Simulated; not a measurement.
## Single-point calculation, with input and output: SrAg2

The run: single-point calculation of SrAg2 (Imma, 6 atoms in the cell). Method and program: DFT, r2SCAN, plane waves, PAW, no spin polarisation.

The structure derives from an entry of the Crystallography Open Database. Some settings of this run were made unusual or wrong on purpose. Figures and captions count atoms from 1; the log counts them from 0 in places.

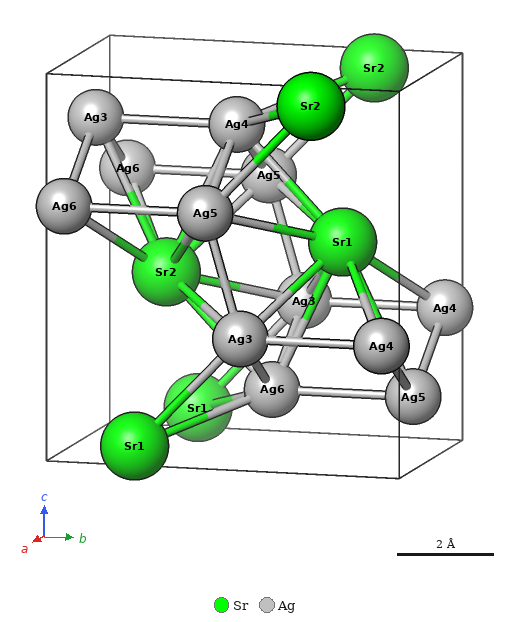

Figure 1. The structure (ball-and-stick view of the cell 2 times as large as that of the calculation, set on its symmetry axes, seen slightly off an axis; atoms are numbered from 1 in the order of the input).

Input file:
```yaml
crystal:
  lattice:
    - [-2.401814, 3.844299, 4.120031]
    - [4.803628, 0.0, 0.0]
    - [2.401814, 3.844299, -4.120031]
  atoms:
    - { symbol: Sr, position: [0.3, 0.05, 0.2] }
    - { symbol: Sr, position: [0.7, 0.95, 0.8] }
    - { symbol: Ag, position: [0.89, 0.34, 0.21] }
    - { symbol: Ag, position: [0.29, 0.34, 0.61] }
    - { symbol: Ag, position: [0.11, 0.66, 0.79] }
    - { symbol: Ag, position: [0.71, 0.66, 0.39] }
  symmetry: { tolerance: 0.0003 }
kpoints:
  mp_grid: { grid: [4, 4, 4], shift: [0, 0, 0] }
magnetization:
  spin_polarized: false
scf:
  occupations: { method: gaussian, width: 0.0859 }
  mixing: { algorithm: anderson, beta: 0.001, ndim: 1 }
  max_iter: 75
hamiltonian:
  pseudopotentials: { kind: paw }
  xc: r2scan
basis:
  ecutwfc: 500
output:
  forces: true
  stress: true
  eigenvalues: true
```

Machine: 1 thread of Arm Neoverse V1, 24 GiB of memory available, shared host.

Run as:
```bash
dft run input.yaml --threads 1 --pin off --max-ram 2560MiB --backend cpu --events-out ev --progress --plain --runs-dir out
```

Log:
```
Engine: dft, aarch64-unknown-linux-gnu
Pseudopotentials: kind: paw
Pseudopotential: Sr, paw, valence charge 10, recommended cutoff 500 eV (meta_gga), Sr.paw
Pseudopotential: Ag, paw, valence charge 19, recommended cutoff 500 eV (meta_gga), Ag.paw
Functional definition: r2SCAN
  parameter k0 = 0.174
  parameter k1 = 0.065
  parameter a1 = 4.9479
  exchange = r2scan_x(k0 = k0, k1 = k1, a1 = a1)
  correlation = r2scan_c
Crystal: 6 atoms, lattice volume = 152.166 Å³
Basis set: ecut = 500 eV, 3833 PW (Γ), exchange–correlation on 180×144×180 points (64 copies of the dense FFT grid, shifted against one another)
Bands: 58, of which v1, the nominal top of the filled ones, is band 48 counted from 1 (47 counted from 0)
Symmetry: 8 space group operations
Space group: Imma (ITA 74), of the structure as read, at distance tolerance 1.6e-3 Å
k-points: 18 of 64
Non-local potential: Sr, projectors of the file, l = 0: 3, l = 1: 2, l = 2: 2
Non-local potential: Ag, projectors of the file, l = 0: 3, l = 1: 2, l = 2: 2, l = 3: 1
PAW form: soft (Blöchl's): semilocal exchange-correlation on the pseudo side does not see the compensation charge
PAW frozen core: Sr, regenerated for the run's functional (the file was generated under x = pbe(κ = 0.804, μ = 0.2195149727645171), c = pbe(β = 0.06672455060314922))
PAW frozen core: Ag, regenerated for the run's functional (the file was generated under x = pbe(κ = 0.804, μ = 0.2195149727645171), c = pbe(β = 0.06672455060314922))
PAW one-centre angular grid: Sr, 302 points (default); XC on 160 Gauss nodes
PAW one-centre angular grid: Ag, 590 points (default); XC on 160 Gauss nodes
Initial density: superposition of atomic densities (neutral atoms: chi_scale 0, normalization atom), corrected by the library's trained network
Initial wavefunctions: pseudopotential atomic-orbital guess
Functional: x = r2scan, c = r2scan; τ floored in thin density (d = 2e-4 eV/Å³)
SCF iter   1: F=—  HF=-37527.600915 eV  |F-HF|=—  |Δ(HF+E_count)|=         —  Δρ=7.08e-3  dr2=1.05e-1  dr2_τ=1.44e-2  ethr=1.77e-3  ⟨swp⟩=9.8  Hψ=4789  notcnv=0  defer=6
preconditioner: auto → Resta (q_TF=auto, 2.527 Å⁻¹)  ε∞=6.0  [insulator: Δε(μ)=0.192 eV  Ē_g=10.419 eV  σ=0.086 eV  W_gap=0.64  n_scr=40 (ndim 1)  ℏωp=23.3 eV  f_vac=0.000  D(μ)=2.06/eV (n_scr^D=14)  ε∞_Penn≈6.0]
SCF iter   2: F=—  HF=-37527.716661 eV  |F-HF|=—  |Δ(HF+E_count)|=   1.16e-1  Δρ=6.54e-3  dr2=9.44e-2  dr2_τ=2.58e-3  ethr=1.09e-4  ⟨swp⟩=2.1  Hψ=1696  notcnv=0  defer=75
SCF iter   3: F=—  HF=-37527.717616 eV  |F-HF|=—  |Δ(HF+E_count)|=   9.55e-4  Δρ=6.55e-3  dr2=9.49e-2  dr2_τ=2.33e-3  ethr=9.83e-5  ⟨swp⟩=1.0  Hψ=969  notcnv=0  defer=57
automatic band count: iteration 3 solves 57 bands in place of 58: the levels show a gap, and the empty bands left out lie too high to hold charge; the band table lists the bands solved (type scf.n_extra_bands for more)
SCF iter   4: F=—  HF=-37527.717589 eV  |F-HF|=—  |Δ(HF+E_count)|=   2.70e-5  Δρ=6.55e-3  dr2=9.46e-2  dr2_τ=2.35e-3  ethr=9.83e-5  ⟨swp⟩=1.0  Hψ=969  notcnv=0  defer=57
SCF iter   5: F=—  HF=-37527.717536 eV  |F-HF|=—  |Δ(HF+E_count)|=   5.30e-5  Δρ=6.54e-3  dr2=9.44e-2  dr2_τ=2.36e-3  ethr=9.83e-5  ⟨swp⟩=1.0  Hψ=969  notcnv=0  defer=21
automatic band count: iteration 5 solves 55 bands in place of 57: the levels show a gap, and the empty bands left out lie too high to hold charge; the band table lists the bands solved (type scf.n_extra_bands for more)
SCF iter   6: F=—  HF=-37527.717479 eV  |F-HF|=—  |Δ(HF+E_count)|=   5.68e-5  Δρ=6.53e-3  dr2=9.41e-2  dr2_τ=2.35e-3  ethr=9.83e-5  ⟨swp⟩=1.0  Hψ=969  notcnv=0  defer=21
SCF iter   7: F=—  HF=-37527.717415 eV  |F-HF|=—  |Δ(HF+E_count)|=   6.37e-5  Δρ=6.52e-3  dr2=9.39e-2  dr2_τ=2.35e-3  ethr=9.80e-5  ⟨swp⟩=1.0  Hψ=969  notcnv=0  defer=21
SCF iter   8: F=—  HF=-37527.717354 eV  |F-HF|=—  |Δ(HF+E_count)|=   6.15e-5  Δρ=6.51e-3  dr2=9.36e-2  dr2_τ=2.34e-3  ethr=9.78e-5  ⟨swp⟩=1.0  Hψ=969  notcnv=0  defer=21
SCF iter   9: F=—  HF=-37527.717299 eV  |F-HF|=—  |Δ(HF+E_count)|=   5.49e-5  Δρ=6.51e-3  dr2=9.34e-2  dr2_τ=2.34e-3  ethr=9.75e-5  ⟨swp⟩=1.0  Hψ=969  notcnv=0  defer=21
SCF iter  10: F=—  HF=-37527.717239 eV  |F-HF|=—  |Δ(HF+E_count)|=   5.92e-5  Δρ=6.50e-3  dr2=9.32e-2  dr2_τ=2.33e-3  ethr=9.73e-5  ⟨swp⟩=1.0  Hψ=969  notcnv=0  defer=21
SCF iter  11: F=—  HF=-37527.717181 eV  |F-HF|=—  |Δ(HF+E_count)|=   5.82e-5  Δρ=6.49e-3  dr2=9.29e-2  dr2_τ=2.33e-3  ethr=9.70e-5  ⟨swp⟩=1.0  Hψ=969  notcnv=0  defer=21
SCF iter  12: F=—  HF=-37527.717112 eV  |F-HF|=—  |Δ(HF+E_count)|=   6.93e-5  Δρ=6.48e-3  dr2=9.27e-2  dr2_τ=2.32e-3  ethr=9.68e-5  ⟨swp⟩=1.0  Hψ=969  notcnv=0  defer=21
SCF iter  13: F=—  HF=-37527.717056 eV  |F-HF|=—  |Δ(HF+E_count)|=   5.63e-5  Δρ=6.47e-3  dr2=9.25e-2  dr2_τ=2.32e-3  ethr=9.66e-5  ⟨swp⟩=1.0  Hψ=969  notcnv=0  defer=21
SCF iter  14: F=—  HF=-37527.716996 eV  |F-HF|=—  |Δ(HF+E_count)|=   5.93e-5  Δρ=6.47e-3  dr2=9.22e-2  dr2_τ=2.31e-3  ethr=9.63e-5  ⟨swp⟩=1.0  Hψ=969  notcnv=0  defer=21
SCF iter  15: F=—  HF=-37527.716940 eV  |F-HF|=—  |Δ(HF+E_count)|=   5.63e-5  Δρ=6.46e-3  dr2=9.20e-2  dr2_τ=2.31e-3  ethr=9.61e-5  ⟨swp⟩=1.0  Hψ=969  notcnv=0  defer=21
SCF iter  16: F=—  HF=-37527.716885 eV  |F-HF|=—  |Δ(HF+E_count)|=   5.55e-5  Δρ=6.45e-3  dr2=9.18e-2  dr2_τ=2.30e-3  ethr=9.58e-5  ⟨swp⟩=1.0  Hψ=969  notcnv=0  defer=21
SCF iter  17: F=—  HF=-37527.716826 eV  |F-HF|=—  |Δ(HF+E_count)|=   5.86e-5  Δρ=6.44e-3  dr2=9.15e-2  dr2_τ=2.30e-3  ethr=9.56e-5  ⟨swp⟩=1.0  Hψ=969  notcnv=0  defer=21
SCF iter  18: F=—  HF=-37527.716768 eV  |F-HF|=—  |Δ(HF+E_count)|=   5.81e-5  Δρ=6.43e-3  dr2=9.13e-2  dr2_τ=2.29e-3  ethr=9.53e-5  ⟨swp⟩=1.0  Hψ=969  notcnv=0  defer=21
SCF iter  19: F=—  HF=-37527.716714 eV  |F-HF|=—  |Δ(HF+E_count)|=   5.40e-5  Δρ=6.43e-3  dr2=9.11e-2  dr2_τ=2.29e-3  ethr=9.51e-5  ⟨swp⟩=1.0  Hψ=969  notcnv=0  defer=21
SCF iter  20: F=—  HF=-37527.716654 eV  |F-HF|=—  |Δ(HF+E_count)|=   6.01e-5  Δρ=6.42e-3  dr2=9.08e-2  dr2_τ=2.28e-3  ethr=9.49e-5  ⟨swp⟩=1.0  Hψ=969  notcnv=0  defer=21
SCF iter  21: F=-37527.654716 eV  HF=-37527.716598 eV  |F-HF|=6.19e-2  |Δ(HF+E_count)|=   5.53e-5  Δρ=6.41e-3  dr2=9.06e-2  dr2_τ=2.28e-3  ethr=9.46e-5  ⟨swp⟩=1.0  Hψ=1041  notcnv=0  defer=21
SCF iter  22: F=-37527.654836 eV  HF=-37527.716547 eV  |F-HF|=6.17e-2  |Δ(HF+E_count)|=   5.16e-5  Δρ=6.40e-3  dr2=9.04e-2  dr2_τ=2.27e-3  ethr=9.44e-5  ⟨swp⟩=1.0  Hψ=1041  notcnv=0  defer=21
SCF iter  23: F=-37527.654950 eV  HF=-37527.716489 eV  |F-HF|=6.15e-2  |Δ(HF+E_count)|=   5.81e-5  Δρ=6.39e-3  dr2=9.02e-2  dr2_τ=2.26e-3  ethr=9.42e-5  ⟨swp⟩=1.0  Hψ=1041  notcnv=0  defer=21
SCF iter  24: F=-37527.655054 eV  HF=-37527.716422 eV  |F-HF|=6.14e-2  |Δ(HF+E_count)|=   6.65e-5  Δρ=6.39e-3  dr2=8.99e-2  dr2_τ=2.26e-3  ethr=9.39e-5  ⟨swp⟩=1.0  Hψ=1041  notcnv=0  defer=21
SCF iter  25: F=-37527.655179 eV  HF=-37527.716377 eV  |F-HF|=6.12e-2  |Δ(HF+E_count)|=   4.58e-5  Δρ=6.38e-3  dr2=8.97e-2  dr2_τ=2.25e-3  ethr=9.37e-5  ⟨swp⟩=1.0  Hψ=1041  notcnv=0  defer=21
SCF iter  26: F=-37527.655295 eV  HF=-37527.716324 eV  |F-HF|=6.10e-2  |Δ(HF+E_count)|=   5.30e-5  Δρ=6.37e-3  dr2=8.95e-2  dr2_τ=2.25e-3  ethr=9.34e-5  ⟨swp⟩=1.0  Hψ=1041  notcnv=0  defer=21
SCF iter  27: F=-37527.655400 eV  HF=-37527.716259 eV  |F-HF|=6.09e-2  |Δ(HF+E_count)|=   6.49e-5  Δρ=6.36e-3  dr2=8.93e-2  dr2_τ=2.24e-3  ethr=9.32e-5  ⟨swp⟩=1.0  Hψ=1041  notcnv=0  defer=21
SCF iter  28: F=-37527.655512 eV  HF=-37527.716202 eV  |F-HF|=6.07e-2  |Δ(HF+E_count)|=   5.68e-5  Δρ=6.36e-3  dr2=8.90e-2  dr2_τ=2.24e-3  ethr=9.30e-5  ⟨swp⟩=1.0  Hψ=1041  notcnv=0  defer=21
SCF iter  29: F=-37527.655620 eV  HF=-37527.716142 eV  |F-HF|=6.05e-2  |Δ(HF+E_count)|=   6.02e-5  Δρ=6.35e-3  dr2=8.88e-2  dr2_τ=2.23e-3  ethr=9.27e-5  ⟨swp⟩=1.0  Hψ=1041  notcnv=0  defer=21
SCF iter  30: F=-37527.655727 eV  HF=-37527.716080 eV  |F-HF|=6.04e-2  |Δ(HF+E_count)|=   6.12e-5  Δρ=6.34e-3  dr2=8.86e-2  dr2_τ=2.23e-3  ethr=9.25e-5  ⟨swp⟩=1.0  Hψ=1041  notcnv=0  defer=21
SCF iter  31: F=-37527.656118 eV  HF=-37527.716301 eV  |F-HF|=6.02e-2  |Δ(HF+E_count)|=   2.21e-4  Δρ=6.33e-3  dr2=8.84e-2  dr2_τ=2.22e-3  ethr=1.04e-6  ⟨swp⟩=7.4  Hψ=4160  notcnv=0
Mixer restart at iter 31: flushing history
automatic band count: iteration 31 solves 58 bands in place of 55: the mixing has stalled, and the SCF is to minimise its free energy, so it keeps every band
iteration 31: the SCF's residuals had fallen too slowly under its mixing. It goes on by minimising its free energy, and can end on another state than longer mixing would; under `scf.algorithm: density_mixing` no SCF does so, but by `scf.convergence.dm_fallback`
SCF iter  32: F=—  HF=-37527.709602 eV  |F-HF|=—  |Δ(HF+E_count)|=   6.70e-3  Δρ=4.49e-3  dr2=3.95e-2  dr2_τ=2.01e-3  ethr=1.04e-6  ⟨swp⟩=8.1  Hψ=8057  notcnv=0
SCF iter  33: F=—  HF=-37527.698640 eV  |F-HF|=—  |Δ(HF+E_count)|=   1.10e-2  Δρ=4.99e-4  dr2=1.11e-3  dr2_τ=4.97e-5  ethr=1.04e-6  ⟨swp⟩=6.8  Hψ=5572  notcnv=0
SCF iter  34: F=—  HF=-37527.698379 eV  |F-HF|=—  |Δ(HF+E_count)|=   2.61e-4  Δρ=1.55e-4  dr2=3.21e-5  dr2_τ=3.52e-6  ethr=1.04e-6  ⟨swp⟩=5.3  Hψ=4476  notcnv=0
SCF iter  35: F=—  HF=-37527.698369 eV  |F-HF|=—  |Δ(HF+E_count)|=   9.67e-6  Δρ=1.30e-5  dr2=1.82e-7  dr2_τ=3.86e-8  ethr=3.34e-8  ⟨swp⟩=3.3  Hψ=3468  notcnv=0
SCF iter  36: F=-37527.698369 eV  HF=-37527.698369 eV  |F-HF|=3.57e-9  |Δ(HF+E_count)|=   3.32e-8  Δρ=1.81e-6  dr2=4.89e-9  dr2_τ=4.96e-10  ethr=1.04e-10  ⟨swp⟩=3.0  Hψ=4045  notcnv=0
SCF iter  37: F=-37527.698369 eV  HF=-37527.698369 eV  |F-HF|=3.58e-9  |Δ(HF+E_count)|=  1.46e-11  Δρ=1.81e-6  dr2=4.90e-9  dr2_τ=4.97e-10  ethr=5.09e-12  ⟨swp⟩=2.3  Hψ=4148  notcnv=0
SCF 1 converged in 37 iterations: F = -37527.698369 eV  dr2 = 4.90e-9
  greatest PAW one-centre occupation: 1.000 electrons in one spin orbital (limit 2), on the Ag atom at site 5 (counted from 0), in its partial waves of l = 0
```

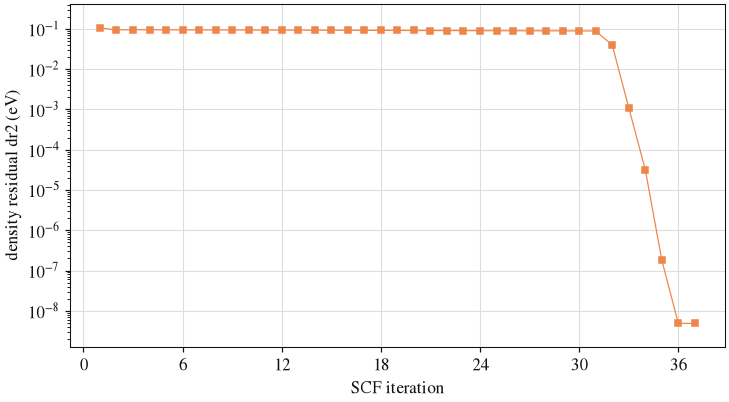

Figure 2. Convergence of the self-consistent field: density residual dr2 against the SCF iteration. The residual lingers near 0.09 from about step 1 to 32 before it falls again.

```
SCF converged after 37 iterations
Free energy (F): -37527.698369 eV
Harris-Foulkes:  -37527.698369 eV  (|F-HF|=3.58e-9)
Internal energy: -37527.690733 eV  (E = F + TS)
E sigma→0 (E₀):  -37527.694551 eV
Entropy (-TS):   -0.007636 eV (-1.273 meV/atom)
Fermi energy:    11.652480 eV
--- Per-component energies (eV) ---
  E_band       = -1611.248423
  E_kinetic    = 2603.618083
  E_local      = -13726.193712  (includes V_loc(G=0)·N_el)
  E_nonlocal   = 723.488949
  E_hartree    = 5945.578305
  E_xc         = -1040.603680
  E_vxc        = -1409.584665  (∫ρ·V_xc dr)
  E_paw        = -21118.692749  (= ΣΔE_a)
  E_vpaw       = -1790.520674  (= ΣTr[D̂ρ^β])
  E_aug_tail   = 0.000253  (compensation charges beyond the density's cutoff)
  E_vtau       = 96.791839  (kinetic-family band-sum trace: ∫τ·v_τ [+ j·A + Jᵃ·Aᵃ] dr)
  E_ewald      = -10912.556867
  E_core_change = -2.329316  (= ΣΔE_core)
  E_smearing   = -0.007636  (= −TS)
  E_closure    = -0.000000  (closes the sum)
  Σ components = -37527.698369   (vs F -37527.698369, Δ=0.00e0)
--- Forces (eV/Å), atoms counted from 1 ---
  atom   1  Sr     0.00000000     0.00000000    -0.22607932
  atom   2  Sr     0.00000000     0.00000000     0.22607932
  atom   3  Ag     0.00000000     0.15885719    -0.19203649
  atom   4  Ag     0.00000000    -0.15885719    -0.19203649
  atom   5  Ag     0.00000000    -0.15885719     0.19203649
  atom   6  Ag     0.00000000     0.15885719     0.19203649
  max |Σ_I F_I| component: 5.55e-17 eV/Å
--- Stress (GPa, compression-positive) ---
        0.247468       0.000000       0.000000
        0.000000      -0.043948       0.000000
        0.000000       0.000000       0.668312
  P = ⅓ Tr σ = 0.2906 GPa (2.906 kbar)
--- Band table (eV; the first three rows and the last of 18) ---
  k-point 0: bands = ["-83.2588", "-83.2514", "-83.2492", "-83.2440", "-45.9032", "-45.8945", "-45.8889", "-45.8768", "-45.8713", "-45.8695", "-45.8657", "-45.8349", "-45.8146", "-45.8055", "-45.8044", "-45.7899", "-25.5465", "-25.5225", "-7.0839", "-7.0139", "-6.9413", "-6.9211", "-6.9195", "-6.8704", "5.3521", "5.8898", "5.9630", "5.9865", "6.0907", "6.1000", "6.2281", "6.3803", "6.4596", "6.5938", "6.6700", "6.7058", "6.7084", "6.7181", "6.8622", "7.0372", "7.1054", "7.2701", "7.6057", "7.6475", "7.6997", "9.7461", "10.8223", "12.0744", "12.1018", "12.4188", "12.8038", "13.3299", "13.7837", "15.2038", "16.3336", "16.4043", "16.9808", "17.0882"]
  k-point 1: bands = ["-83.2581", "-83.2534", "-83.2475", "-83.2444", "-45.9006", "-45.8938", "-45.8897", "-45.8836", "-45.8721", "-45.8701", "-45.8577", "-45.8384", "-45.8132", "-45.8067", "-45.8016", "-45.7916", "-25.5434", "-25.5254", "-7.0590", "-7.0201", "-6.9482", "-6.9222", "-6.9116", "-6.8968", "5.6127", "5.8802", "5.9887", "6.0578", "6.1077", "6.1179", "6.2055", "6.2728", "6.3611", "6.5490", "6.5696", "6.6732", "6.7756", "6.9376", "6.9943", "7.0662", "7.0743", "7.3257", "7.5238", "7.5787", "7.5994", "8.9182", "10.8950", "11.8979", "12.5162", "12.7712", "13.2560", "13.4827", "13.7207", "15.4982", "15.6220", "16.3320", "16.7702", "16.8481"]
  k-point 2: bands = ["-83.2566", "-83.2556", "-83.2460", "-83.2451", "-45.8946", "-45.8928", "-45.8921", "-45.8909", "-45.8728", "-45.8701", "-45.8486", "-45.8454", "-45.8106", "-45.8091", "-45.7967", "-45.7954", "-25.5388", "-25.5298", "-7.0318", "-7.0060", "-6.9612", "-6.9529", "-6.9078", "-6.9059", "5.8680", "5.8697", "6.0205", "6.0318", "6.1105", "6.1320", "6.1402", "6.3444", "6.4183", "6.5448", "6.5771", "6.6454", "6.7828", "6.9927", "7.0448", "7.2634", "7.2928", "7.3382", "7.3796", "7.4581", "7.6543", "7.7315", "11.2300", "12.0817", "12.4428", "12.7467", "13.4318", "13.7199", "14.0621", "15.0109", "15.2309", "16.4496", "16.4612", "17.3791"]
  k-point 17: bands = ["-83.2576", "-83.2525", "-83.2503", "-83.2429", "-45.9009", "-45.8963", "-45.8871", "-45.8849", "-45.8796", "-45.8547", "-45.8542", "-45.8453", "-45.8130", "-45.8118", "-45.8071", "-45.7844", "-25.5369", "-25.5314", "-7.1150", "-7.0431", "-6.9659", "-6.9062", "-6.8909", "-6.8528", "5.7079", "5.9054", "5.9514", "5.9744", "6.0903", "6.2356", "6.2998", "6.3689", "6.3817", "6.4857", "6.6049", "6.7507", "6.8464", "7.0011", "7.0206", "7.0385", "7.2389", "7.4387", "7.6268", "7.6487", "8.3873", "8.4589", "8.8602", "9.8687", "12.8897", "13.5075", "14.9095", "14.9164", "15.1245", "15.2512", "15.5335", "15.9102", "16.1474", "16.4240"]
```

What the run reported:

```json
{"quantity": "outcome", "value": "converged"}
{"quantity": "space group (tolerance 0.01 Å)", "value": "Imma (74)"}
{"quantity": "electrons treated", "value": "96"}
{"quantity": "free energy", "value": "−37527.6984 eV"}
{"quantity": "Fermi energy", "value": "11.652 eV"}
{"quantity": "pressure", "value": "0.29 GPa"}
{"quantity": "largest force (length of the vector)", "value": "0.249 eV/Å"}
{"quantity": "wall time", "value": "3.2 min"}
{"quantity": "peak memory", "value": "0.93 GiB"}
```

Remarks:

This input holds a deliberate fault: mixing far too weak (`scf.mixing`). It hardly changed the energy here: the run converged to that of the sound run within 1 meV per atom.
